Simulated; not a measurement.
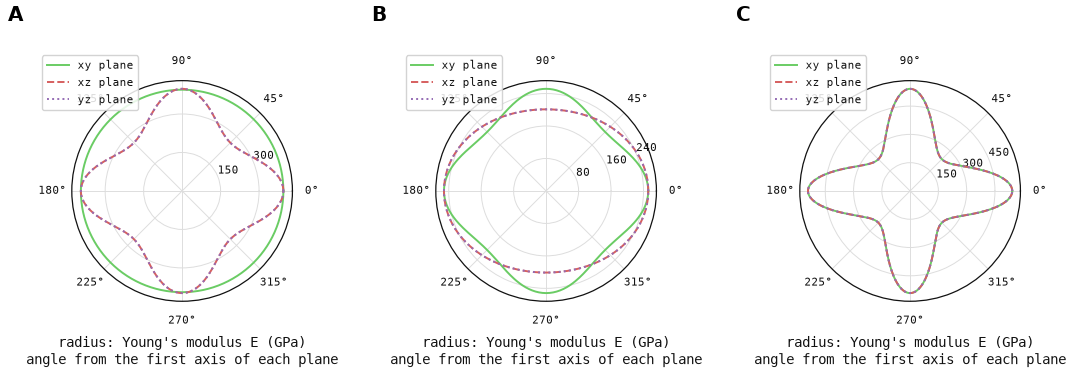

Each panel shows the Young's modulus as a function of direction in the xy, xz and yz planes for one of these solids: Rh, P6_3/mmc (No. 194), 13.4 Å³/atom, ions relaxed; TaRu, P4/mmm (No. 123), 15.4 Å³/atom, ions relaxed; ZrO₂, Fm-3m (No. 225), 10.5 Å³/atom, ions relaxed.

Computed with an electronic-structure code: elastic stress-strain coefficients at zero temperature from small strains of the given cell, Voigt order xx yy zz yz xz xy, Cartesian axes of the cell vectors; plane waves with PAW datasets, Γ-centred k mesh. Level: PBEsol, no spin polarisation.

Match the panels to the solids.

Answer. A is Rh (E along x, y, z: 395, 395, 398 GPa); B is TaRu (E along x, y, z: 252, 252, 201 GPa); C is ZrO₂ (E along x, y, z: 542, 542, 542 GPa).

For Rh, limits of the calculation: metal sensitive to the k mesh.

For TaRu, limits of the calculation: metal sensitive to the k mesh.

Time and hardware: 3 timed runs behind this (PBEsol elastic-constant; inputs of 2 to 3 atoms) took 9 s to 5.5 min of wall time each, on one thread of AMD EPYC 7R43 (Zen 3) or AMD EPYC 9R45 (Zen 5). The hosts were shared, and the program was a development build.
